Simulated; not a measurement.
System: cubic perovskite-type BaLiF3, space group Pm-3m, 5 atoms in the cell.

Space group Pm-3m (No. 221). a = 3.989 Å, b = 3.989 Å, c = 3.989 Å, α = 90.00°, β = 90.00°, γ = 90.00°
```json
{"atom": "Ba", "site": "1a", "symmetry": "m-3m", "x": "0.0000", "y": "0.0000", "z": "0.0000"}
{"atom": "F", "site": "3c", "symmetry": "4/mm.m", "x": "0.5000", "y": "0.0000", "z": "0.5000"}
{"atom": "Li", "site": "1b", "symmetry": "m-3m", "x": "0.5000", "y": "0.5000", "z": "0.5000"}
```

Level of theory: r2SCAN, built-in PAW, no spin polarisation, no spin-orbit coupling, 7×7×7 k mesh, 500 eV cutoff.

What will the band structure and density of states look like? The path is Γ–X–M–Γ–R–X|M–R.

An insulator. The gap along this path is 7.39 eV and direct: both edges lie at Γ. Three bands meet at the valence-band top at Γ: it is triply degenerate (spin aside). The top valence band spans 0.5 eV and the lowest conduction band 2.7 eV. The direct gaps are 9.90 eV at M, 9.09 eV at R and 9.26 eV at X.

The PAW data sets were made with another functional. LDA, GGA and most meta-GGA functionals understate gaps. The cell comes from a database of computed structures, and whether it is the stable form of this composition wasn't checked.

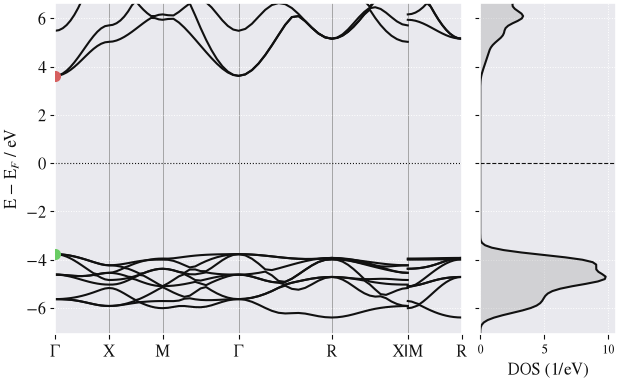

Band structure and density of states. Energies are counted from the Fermi level. The DOS curve is built from the levels of the k mesh with Gaussians 0.55 eV wide, which also blur the band edges; ripples of that width can come from the mesh.

Cost: the r2SCAN band structure behind this (5 atoms in its input) took 18 s of wall time on 2 threads of Intel Xeon at 2.5 GHz (Skylake/Cascade Lake), with a peak memory of 0.5 GiB. Command: `dft run input.yaml --threads 2 --pin off --max-ram 5632MiB --backend cpu --events-out ev --progress --plain --runs-dir out`. The host was shared, so the time is rough. The program was a development build.
